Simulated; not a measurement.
# La2O3 (P321): further runs

The runs below take La2O3 through band structure, with LDA, PBE, PBEsol.

Everything below comes from runs of the program. Logs are shortened: lines on timing, memory, paths and dates and some standing lists are left out, and cuts for length are marked.

### 1 The structure

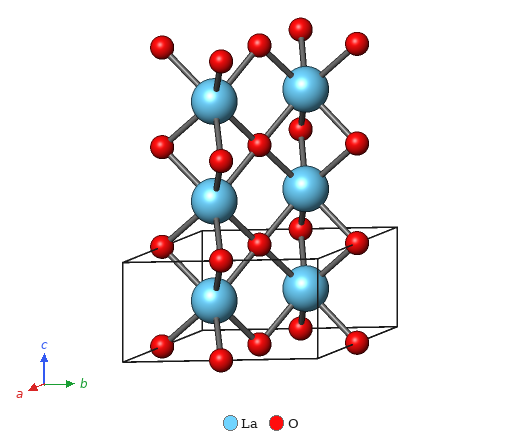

The structure, seen slightly off an axis (lanthanum blue, oxygen red).

The cell comes from a database or a generator and needn't be the stable form of this composition.

### 2 Band structure, LDA

Contents of input.yaml:

```yaml
crystal:
  lattice:
    - [6.3702727145, 0.0, 0.0]
    - [-3.1851363572, 5.5168179998, 0.0]
    - [0.0, 0.0, 3.2898942108]
  atoms:
    - { symbol: La, position: [0.6666666667, 0.3333333333, 0.498103] }
    - { symbol: La, position: [0.3333333333, 0.6666666667, 0.501897] }
    - { symbol: O, position: [0.504607, 0.0, 0.0] }
    - { symbol: O, position: [0.0, 0.504607, 0.0] }
    - { symbol: O, position: [0.495393, 0.495393, 0.0] }
hamiltonian:
  xc: lda
  pseudopotentials: { kind: paw }
kpoints:
  mp_grid: { grid: [5, 5, 8] }
  band_path:
    path:
      - [[0.0, 0.0, 0.0], [0.5, 0.0, 0.0], [0.3333333333, 0.3333333333, 0.0], [0.0, 0.0, 0.0], [0.0, 0.0, 0.5], [0.5, 0.0, 0.5], [0.3333333333, 0.3333333333, 0.5], [0.0, 0.0, 0.5]]
      - [[0.5, 0.0, 0.5], [0.5, 0.0, 0.0]]
      - [[0.3333333333, 0.3333333333, 0.0], [0.3333333333, 0.3333333333, 0.5]]
    npoints: 14
scf:
  occupations: { method: fermi_dirac, width: 0.05 }
  n_extra_bands: 12
output:
  forces: true
  stress: true
  eigenvalues: true
  fatbands: true
  write_density: true
  write_potential: true
  elf: true
  volumetric_format: npy
```

Potentials or basis: built-in PAW.

Launch:

```console
$ dft run input.yaml --threads 2 --pin off --max-ram 5632MiB --backend cpu --events-out ev --progress --plain --runs-dir out
```

The log of the run:

```text
Warning: RAYON_NUM_THREADS=2 ignored (pool sized by the plan → 2); use --threads N
La: projections on atomic orbitals take those of the free atom [Kr 4d10] 4f0 5s2 5p6 5d1 6s2, of charge +0.00 (hamiltonian.pseudopotentials.projection_atoms); the dataset's partial waves leave at most 1.9e-5 of an orbital's norm unspanned inside its sphere
scf.n_extra_bands = 12 over 20 filled bands (N_el = 40.0): the run solves 32 bands
Engine: dft, x86_64-unknown-linux-gnu
Pseudopotentials: kind: paw
Pseudopotential: La, paw, valence charge 11, recommended cutoff 420 eV (normal), La.paw
Pseudopotential: O, paw, valence charge 6, recommended cutoff 420 eV (normal), O.paw
Functional definition: SPW92
  exchange = slater_x
  correlation = pw_c
Crystal: 5 atoms, lattice volume = 115.619 Å³
Basis set: ecut = 420 eV, 2279 PW (Γ)
Bands: 32, of which v1, the nominal top of the filled ones, is band 20 counted from 1 (19 counted from 0)
Symmetry: 6 space group operations
Space group: P321 (ITA 150), of the structure as read, at distance tolerance 4.9e-5 Å
k-points: 31 of 200 (time reversal used)
Non-local potential: La, projectors of the file, l = 0: 3, l = 1: 2, l = 2: 2, l = 3: 3
Non-local potential: O, projectors of the file, l = 0: 2, l = 1: 2, l = 2: 1
PAW form: soft (Blöchl's): semilocal exchange-correlation on the pseudo side does not see the compensation charge
PAW frozen core: La, regenerated for the run's functional, and the local potential with it (the file was generated under x = pbe(κ = 0.804, μ = 0.2195149727645171), c = pbe(β = 0.06672455060314922))
PAW frozen core: O, regenerated for the run's functional, and the local potential with it (the file was generated under x = pbe(κ = 0.804, μ = 0.2195149727645171), c = pbe(β = 0.06672455060314922))
PAW one-centre angular grid: La, 590 points (default); XC on 64 Gauss nodes
PAW one-centre angular grid: O, 110 points (default); XC on 64 Gauss nodes
Initial density: superposition of atomic densities (neutral atoms: chi_scale 0, normalization atom), corrected by the library's trained network
Initial wavefunctions: pseudopotential atomic-orbital guess
Functional: x = slater, c = lda
SCF iter   1: F=—  HF=-13826.431086 eV  |F-HF|=—  |Δ(HF+E_count)|=         —  Δρ=1.19e-2  dr2=1.64e-1  ethr=1.77e-3  ⟨swp⟩=5.2  Hψ=4066  notcnv=0  defer=1
preconditioner: auto → Resta (q_TF=auto, 2.286 Å⁻¹)  ε∞=3.9  [insulator: Δε(μ)=1.306 eV  Ē_g=12.236 eV  σ=0.050 eV  W_gap=1.00  n_scr=32 (ndim 8)  ℏωp=20.7 eV  f_vac=0.255  D(μ)=0.00/eV (n_scr^D=0)  ε∞_Penn≈3.9]
SCF iter   2: F=—  HF=-13826.410118 eV  |F-HF|=—  |Δ(HF+E_count)|=   2.10e-2  Δρ=6.49e-3  dr2=3.55e-2  ethr=4.10e-4  ⟨swp⟩=3.1  Hψ=1905  notcnv=0  defer=158
SCF iter   3: F=—  HF=-13826.403595 eV  |F-HF|=—  |Δ(HF+E_count)|=   6.52e-3  Δρ=1.94e-3  dr2=3.78e-3  ethr=8.88e-5  ⟨swp⟩=2.1  Hψ=1345  notcnv=0  defer=158
SCF iter   4: F=—  HF=-13826.405458 eV  |F-HF|=—  |Δ(HF+E_count)|=   1.86e-3  Δρ=2.47e-4  dr2=1.20e-4  ethr=9.45e-6  ⟨swp⟩=2.5  Hψ=1403  notcnv=0  defer=158
SCF iter   5: F=—  HF=-13826.405766 eV  |F-HF|=—  |Δ(HF+E_count)|=   3.07e-4  Δρ=6.60e-5  dr2=1.24e-5  ethr=2.99e-7  ⟨swp⟩=2.1  Hψ=1246  notcnv=0  defer=158
SCF iter   6: F=—  HF=-13826.405803 eV  |F-HF|=—  |Δ(HF+E_count)|=   3.76e-5  Δρ=1.84e-5  dr2=1.54e-6  ethr=3.09e-8  ⟨swp⟩=2.0  Hψ=1194  notcnv=0  defer=158
SCF iter   7: F=—  HF=-13826.405805 eV  |F-HF|=—  |Δ(HF+E_count)|=   2.02e-6  Δρ=5.98e-6  dr2=1.08e-7  ethr=3.85e-9  ⟨swp⟩=2.0  Hψ=1098  notcnv=0  defer=158
SCF iter   8: F=-13826.405805 eV  HF=-13826.405805 eV  |F-HF|=5.23e-9  |Δ(HF+E_count)|=   1.87e-8  Δρ=1.34e-6  dr2=2.55e-9  ethr=2.50e-10  ⟨swp⟩=15.5  Hψ=7623  notcnv=0
SCF 1 converged in 8 iterations: F = -13826.405805 eV  dr2 = 2.55e-9
NSCF: frozen V_eff on 129 k-points
SCF converged after 8 iterations
Free energy (F): -13826.405805 eV
Harris-Foulkes:  -13826.405805 eV  (|F-HF|=5.23e-9)
Internal energy: -13826.405805 eV  (E = F + TS)
E sigma→0 (E₀):  -13826.405805 eV
Fermi energy:    6.107308 eV
--- Per-component energies (eV) ---
  E_band       = -195.912444
  E_kinetic    = 905.036332
  E_local      = -2817.399111  (includes V_loc(G=0)·N_el)
  E_nonlocal   = 349.709684
  E_hartree    = 1093.792752
  E_xc         = -495.045768
  E_vxc        = -575.570828  (∫ρ·V_xc dr)
  E_paw        = -10929.686680  (= ΣΔE_a)
  E_vpaw       = -245.281007  (= ΣTr[D̂ρ^β])
  E_aug_tail   = 0.007325  (compensation charges beyond the density's cutoff)
  E_ewald      = -1933.756537
  E_core_change = 0.936197  (= ΣΔE_core)
  E_smearing   = -0.000000  (= −TS)
  E_closure    = 0.000000  (closes the sum)
  Σ components = -13826.405805   (vs F -13826.405805, Δ=0.00e0)
--- Forces (eV/Å), atoms counted from 1 ---
  atom   1  La     0.00000000    -0.00000000     0.00852390
  atom   2  La     0.00000000     0.00000000    -0.00852390
  atom   3  O     -0.05110301     0.00000000    -0.00000000
  atom   4  O      0.02555150    -0.04425650    -0.00000000
  atom   5  O      0.02555150     0.04425650     0.00000000
  max |Σ_I F_I| component: 6.94e-18 eV/Å
--- Stress (GPa, compression-positive) ---
       -4.361537       0.000000      -0.000000
        0.000000      -4.361537      -0.000000
       -0.000000      -0.000000      -6.926806
  P = ⅓ Tr σ = -5.2166 GPa (-52.166 kbar)
--- Band table (eV; the first three rows and the last of 31) ---
  k-point 0: bands = ["-25.1473", "-24.9575", "-11.7786", "-11.7786", "-10.0956", "-8.6392", "-8.6392", "-7.8964", "-7.5769", "-6.7565", "-6.7565", "2.1671", "3.3160", "3.3160", "3.4997", "3.4997", "4.3983", "4.3983", "4.7016", "4.9101", "6.8543", "8.7045", "9.2231", "9.2231", "9.9781", "9.9852", "9.9858", "9.9858", "10.0413", "10.2149", "10.2149", "10.2523"]
  k-point 1: bands = ["-25.1007", "-24.9173", "-11.6440", "-11.6440", "-10.5900", "-8.5780", "-8.5779", "-8.0070", "-7.5568", "-7.0036", "-7.0034", "2.7507", "3.3779", "3.3800", "3.5551", "3.5573", "4.0901", "4.0903", "4.5135", "4.7553", "7.2871", "8.9312", "9.3337", "9.3338", "9.9266", "9.9397", "9.9397", "9.9922", "10.0053", "10.0452", "10.1559", "10.1563"]
  k-point 2: bands = ["-24.9848", "-24.8176", "-11.4828", "-11.2554", "-11.2554", "-8.9012", "-8.4242", "-8.4236", "-7.6535", "-7.6529", "-7.0155", "3.2186", "3.2198", "3.5622", "3.5627", "3.7129", "3.9023", "3.9028", "3.9793", "4.8904", "8.2298", "9.3448", "9.5337", "9.5339", "9.7356", "9.7945", "9.8479", "9.8479", "10.0082", "10.0517", "10.0664", "10.0668"]
  k-point 30: bands = ["-24.7562", "-24.7271", "-11.9971", "-11.6751", "-10.2639", "-9.0505", "-8.7080", "-8.5003", "-8.1179", "-8.0962", "-7.5162", "2.6518", "3.2460", "3.4317", "3.4995", "3.5815", "3.7613", "3.9214", "4.7052", "4.7187", "9.5674", "9.5955", "9.6397", "9.6694", "9.7353", "9.7710", "9.8664", "9.9448", "10.0058", "10.0326", "10.0876", "10.1016"]
```

Wall time 24 s (2 threads of Intel Xeon Platinum 8259CL at 2.50GHz (Skylake/Cascade Lake), shared host); peak memory 0.59 GiB.

Results:

```yaml
Free_energy: -13826.4058 eV
Pressure: -5.2 GPa
Largest_force: 0.051 eV/Å
Band_gap_on_the_k_mesh: 1.50 eV, indirect (least direct gap 1.94 eV)
Band_gap_along_the_path: 1.50 eV, indirect (least direct gap 1.94 eV)
```

Forces in eV/Å, atoms in the order of the input:
```
La   0.000  0.000  0.009
La   0.000  0.000 -0.009
O   -0.051  0.000  0.000
O    0.026 -0.044  0.000
O    0.026  0.044  0.000
```

Stress tensor (GPa, compression positive):
```
-4.36  0.00  0.00
 0.00 -4.36  0.00
 0.00  0.00 -6.93
```

Levels at the corners of the path, in eV from the valence-band top:
| point | band 16 | band 17 | band 18 | band 19 | band 20 | band 21 | band 22 | band 23 | band 24 | band 25 |
| --- | --- | --- | --- | --- | --- | --- | --- | --- | --- | --- |
| Γ | -1.86 | -0.96 | -0.96 | -0.66 | -0.45 | 1.50 | 3.35 | 3.87 | 3.87 | 4.62 |
| M | -1.56 | -1.56 | -1.12 | -1.03 | -0.90 | 2.59 | 3.37 | 4.09 | 4.18 | 4.27 |
| K | -1.30 | -1.30 | -1.28 | -1.28 | -0.95 | 3.06 | 3.06 | 4.03 | 4.33 | 4.33 |
| Γ | -1.86 | -0.96 | -0.96 | -0.66 | -0.45 | 1.50 | 3.35 | 3.87 | 3.87 | 4.62 |
| A | -1.46 | -1.12 | -1.12 | -0.26 | 0.00 | 4.14 | 4.18 | 4.23 | 4.29 | 4.31 |
| L | -1.80 | -1.56 | -1.29 | -0.62 | -0.61 | 4.20 | 4.25 | 4.25 | 4.27 | 4.36 |
| H | -1.68 | -1.68 | -1.62 | -0.66 | -0.66 | 4.22 | 4.22 | 4.31 | 4.31 | 4.39 |
| A | -1.46 | -1.12 | -1.12 | -0.26 | 0.00 | 4.14 | 4.18 | 4.23 | 4.29 | 4.31 |
| L | -1.80 | -1.56 | -1.29 | -0.62 | -0.61 | 4.20 | 4.25 | 4.25 | 4.27 | 4.36 |
| M | -1.56 | -1.56 | -1.12 | -1.03 | -0.90 | 2.59 | 3.37 | 4.09 | 4.18 | 4.27 |
| K | -1.30 | -1.30 | -1.28 | -1.28 | -0.95 | 3.06 | 3.06 | 4.03 | 4.33 | 4.33 |
| H | -1.68 | -1.68 | -1.62 | -0.66 | -0.66 | 4.22 | 4.22 | 4.31 | 4.31 | 4.39 |

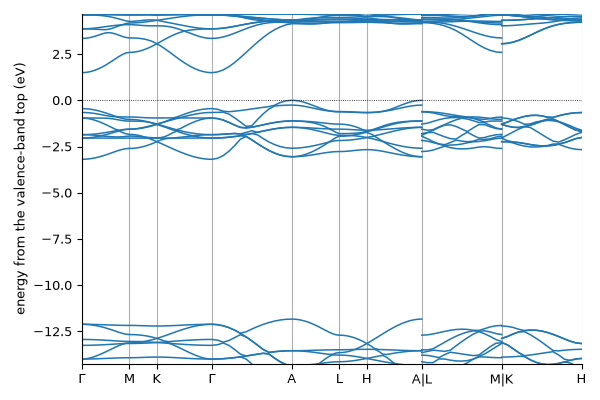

Bands along the path. Deeper bands lie below the picture.

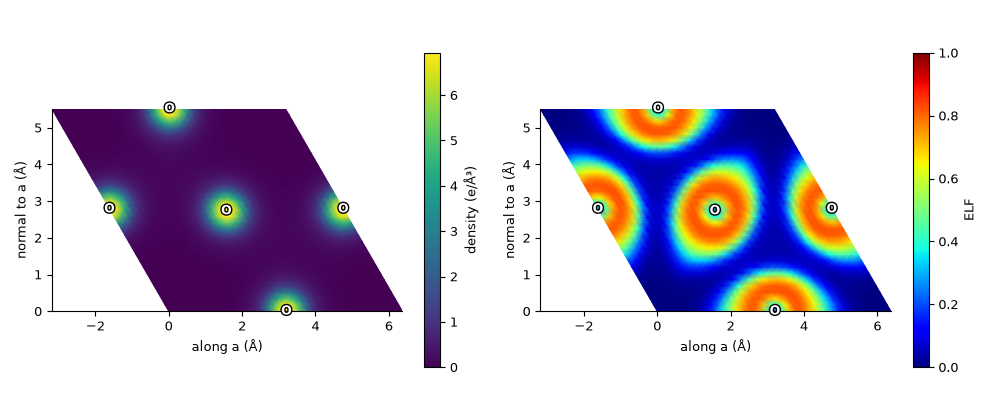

Density (left) and ELF (right) in the ab plane at z = 0.000 (fractional), which holds O. Only atoms in the plane are labelled. Both are smooth PAW fields of the valence electrons: close to the nuclei they are not physical.

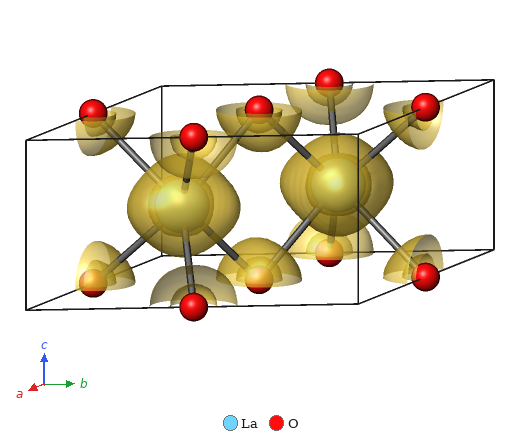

Surface of ELF = 0.77, just under the lower of the main maxima, in one cell; it is cut at the cell's faces.

The highest ELF values outside the cores: 0.83 in the shell around O, 0.6 Å from O.

Caveat: the pressure holds a Pulay correction of +0.4 GPa for the finite cutoff; spin-orbit coupling is left out, which moves the levels of the heavy elements.

### 3 Band structure, PBE

Edit input.yaml of step 2 so:

```diff
@@ -12,3 +12,3 @@
 hamiltonian:
-  xc: lda
+  xc: pbe
   pseudopotentials: { kind: paw }
@@ -29,6 +29,2 @@
   eigenvalues: true
-  fatbands: true
-  write_density: true
-  write_potential: true
-  elf: true
-  volumetric_format: npy
+  fatbands: false
```

Potentials or basis: built-in PAW.

Launch:

```console
$ dft run input.yaml --threads 2 --pin off --max-ram 5632MiB --backend cpu --events-out ev --progress --plain --runs-dir out
```

Wall time 13 s (2 threads of Intel Xeon Platinum 8259CL at 2.50GHz (Skylake/Cascade Lake), shared host); peak memory 0.55 GiB.

The run converged. Its results:

| Item | Value |
| --- | --- |
| Free energy | -14211.0192 eV |
| Pressure | -0.1 GPa |
| Largest force | 0.036 eV/Å |
| Band gap on the k mesh | 1.63 eV, indirect (least direct gap 2.08 eV) |
| Band gap along the path | 1.63 eV, indirect (least direct gap 2.08 eV) |

Forces in eV/Å, atoms in the order of the input:
```
La   0.000  0.000  0.012
La   0.000  0.000 -0.012
O   -0.036  0.000  0.000
O    0.018 -0.031  0.000
O    0.018  0.031  0.000
```

Stress tensor (GPa, compression positive):
```
-0.01  0.00  0.00
 0.00 -0.01  0.00
 0.00  0.00 -0.25
```

Levels at the corners of the path, in eV from the valence-band top:
| point | band 18 | band 19 | band 20 | band 21 | band 22 | band 23 |
| --- | --- | --- | --- | --- | --- | --- |
| Γ | -0.96 | -0.65 | -0.45 | 1.63 | 3.48 | 3.94 |
| M | -1.11 | -1.03 | -0.90 | 2.70 | 3.48 | 4.16 |
| K | -1.26 | -1.26 | -0.95 | 3.16 | 3.16 | 4.12 |
| Γ | -0.96 | -0.65 | -0.45 | 1.63 | 3.48 | 3.94 |
| A | -1.11 | -0.27 | 0.00 | 4.20 | 4.26 | 4.28 |
| L | -1.27 | -0.62 | -0.61 | 4.25 | 4.30 | 4.32 |
| H | -1.61 | -0.66 | -0.66 | 4.28 | 4.28 | 4.37 |
| A | -1.11 | -0.27 | 0.00 | 4.20 | 4.26 | 4.28 |
| L | -1.27 | -0.62 | -0.61 | 4.25 | 4.30 | 4.32 |
| M | -1.11 | -1.03 | -0.90 | 2.70 | 3.48 | 4.16 |
| K | -1.26 | -1.26 | -0.95 | 3.16 | 3.16 | 4.12 |
| H | -1.61 | -0.66 | -0.66 | 4.28 | 4.28 | 4.37 |

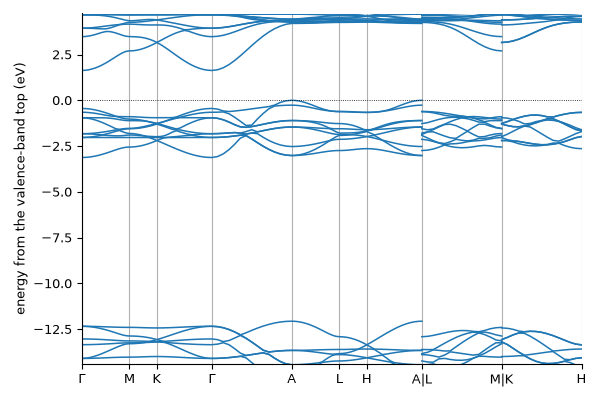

Bands along the path. Deeper bands lie below the picture.

Caveat: the pressure holds a Pulay correction of +0.3 GPa for the finite cutoff; spin-orbit coupling is left out, which moves the levels of the heavy elements. Expect the measured gap to be larger: semilocal functionals such as PBE lack the derivative discontinuity.

### 4 Band structure, PBEsol

Edit input.yaml of step 3 so:

```diff
@@ -12,3 +12,3 @@
 hamiltonian:
-  xc: pbe
+  xc: pbesol
   pseudopotentials: { kind: paw }
@@ -30 +30,5 @@
   fatbands: false
+  write_density: true
+  write_potential: true
+  elf: true
+  volumetric_format: npy
```

Launch:

```console
$ dft run input.yaml --threads 2 --pin off --max-ram 5632MiB --backend cpu --events-out ev --progress --plain --runs-dir out
```

Run time: 18 s. Hardware: 2 threads of Intel Xeon Platinum 8259CL at 2.50GHz (Skylake/Cascade Lake), shared host; peak memory 0.6 GiB.

It converged, with:

```yaml
Free_energy: -14013.4401 eV
Pressure: -3.1 GPa
Largest_force: 0.044 eV/Å
Band_gap_on_the_k_mesh: 1.56 eV, indirect (least direct gap 2.01 eV)
Band_gap_along_the_path: 1.56 eV, indirect (least direct gap 2.01 eV)
```

Forces in eV/Å, atoms in the order of the input:
```
La   0.000  0.000  0.010
La   0.000  0.000 -0.010
O   -0.044  0.000  0.000
O    0.022 -0.038  0.000
O    0.022  0.038  0.000
```

Stress tensor (GPa, compression positive):
```
-2.54  0.00  0.00
 0.00 -2.54  0.00
 0.00  0.00 -4.25
```

Levels at the corners of the path, in eV from the valence-band top:
```csv
point,band 18,band 19,band 20,band 21,band 22,band 23
Γ,-0.97,-0.66,-0.45,1.56,3.48,3.90
M,-1.13,-1.04,-0.91,2.62,3.44,4.14
K,-1.28,-1.28,-0.96,3.09,3.09,4.12
Γ,-0.97,-0.66,-0.45,1.56,3.48,3.90
A,-1.12,-0.27,0.00,4.20,4.28,4.29
L,-1.29,-0.63,-0.62,4.25,4.30,4.32
H,-1.63,-0.67,-0.67,4.28,4.28,4.37
A,-1.12,-0.27,0.00,4.20,4.28,4.29
L,-1.29,-0.63,-0.62,4.25,4.30,4.32
M,-1.13,-1.04,-0.91,2.62,3.44,4.14
K,-1.28,-1.28,-0.96,3.09,3.09,4.12
H,-1.63,-0.67,-0.67,4.28,4.28,4.37
```

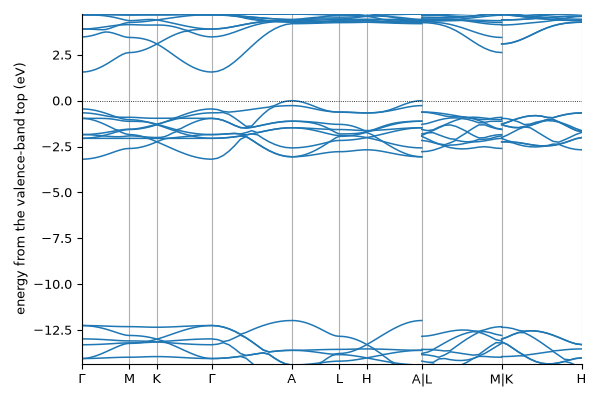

Bands along the path. Deeper bands lie below the picture.

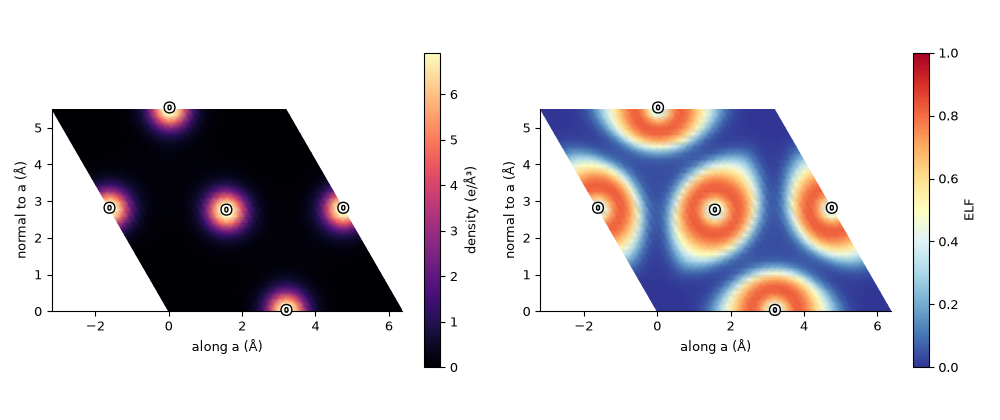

Density (left) and ELF (right) in the ab plane at z = 0.000 (fractional), which holds O. Only atoms in the plane are labelled. Both are smooth PAW fields of the valence electrons: close to the nuclei they are not physical.

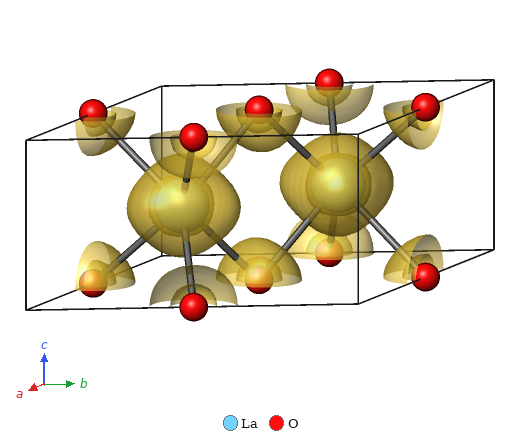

Surface of ELF = 0.77, just under the lower of the main maxima, in one cell; it is cut at the cell's faces.

ELF peaks at 0.83 in the shell around O, 0.6 Å from O.

Caveat: the pressure holds a Pulay correction of +0.3 GPa for the finite cutoff; spin-orbit coupling is left out, which moves the levels of the heavy elements.

### 5 The runs side by side

```csv
level,gap on the mesh (eV),pressure (GPa),largest force (eV/Å)
LDA,1.50,-5.2,0.05
PBE,1.63,-0.1,0.04
PBEsol,1.56,-3.1,0.04
```

Alike in all rows: task band structure; potentials or basis built-in PAW; no spin polarisation; cell as given; k mesh 5 × 5 × 8; cutoff (eV) 420; smearing fermi-dirac 0.05 eV.

On the cell as given the gap runs from 1.50 eV (LDA) to 1.63 eV (PBE). The pressure there spans -5.2 GPa (LDA) to -0.1 GPa (PBE); a positive pressure means that this level wants a larger cell, a negative one a smaller.

Caveats: spin-orbit coupling is left out, which moves the levels of the heavy elements.

Total energies depend on the potentials used, so only differences within one code and one set of settings carry meaning.
